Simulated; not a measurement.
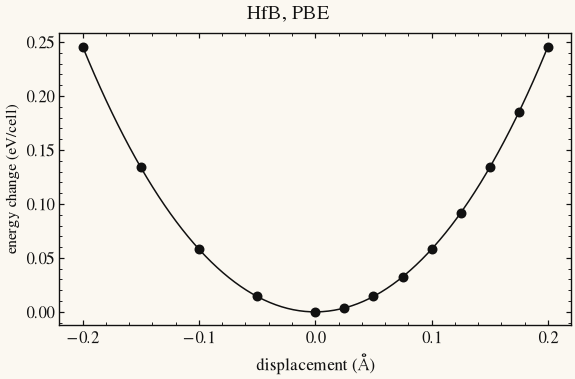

Plotted: energy change against displacement for HfB, space group Fm-3m (No. 225).

Starting cell:
```xyz
2
Lattice="0.0000 2.3100 2.3100 2.3100 0.0000 2.3100 2.3100 2.3100 0.0000" Properties=species:S:1:pos:R:3 pbc="T T T"
Hf    2.3100    2.3100    2.3100
B     0.0000    0.0000    0.0000
```

Computed with an electronic-structure code: all atoms of one element of a crystal moved along a line, all else fixed, by plane-wave density functional theory with PAW datasets, free energies less that of the undisturbed cell, pressure positive in compression; scalar-relativistic. Level: PBE, no spin polarisation.

- wave cutoff: 420 eV
- k mesh: 18×18×18
- occupations: Gaussian
- smearing width: 0.15 eV
- k shift: (0, 0, 0) (mesh steps)
- start: as given
- moved element: B
- direction: (0, 0, −1) (Cartesian unit vector)

The points at displacement −0.15, −0.05, 0.1 and 0.2 follow from computed ones by symmetry.

From this curve and the settings, what does the calculation give for the force along the direction (sum over moved atoms) and pressure at the same points?

The force along the direction (sum over moved atoms) falls from 2.63 eV/Å at displacement −0.200 Å to −2.63 eV/Å at 0.200 Å, and changes sign near 0.000 Å. The pressure goes from 32.700 GPa at displacement −0.200 Å to 32.700 GPa at 0.200 Å, not monotonically, with a low of 29.803 GPa at 0.000 Å.

| displacement (Å) | force along the direction (sum over moved atoms) (eV/Å) | pressure (GPa) |
| --- | --- | --- |
| −0.200 | 2.63 | 32.700 |
| −0.150 | 1.86 | 31.414 |
| −0.100 | 1.18 | 30.514 |
| −0.050 | 0.58 | 29.981 |
| 0.000 | 0.00 | 29.803 |
| 0.025 | −0.29 | 29.848 |
| 0.050 | −0.58 | 29.981 |
| 0.075 | −0.87 | 30.203 |
| 0.100 | −1.18 | 30.514 |
| 0.125 | −1.51 | 30.916 |
| 0.150 | −1.86 | 31.414 |
| 0.175 | −2.24 | 32.008 |
| 0.200 | −2.63 | 32.700 |

Keep in mind: reference crystal is not relaxed.

Cost: 9 of the runs behind this (PBE single point; inputs of 2 atoms) needed 5.1 to 63 s of wall time each (median 40 s), on one thread of Arm Neoverse N1 or Arm Neoverse V2. Launch command: `dft run input.yaml --threads 1 --pin off --max-ram 2560MiB --backend cpu --events-out ev --progress --plain --runs-dir out`. The hosts were shared, and the program was a development build.
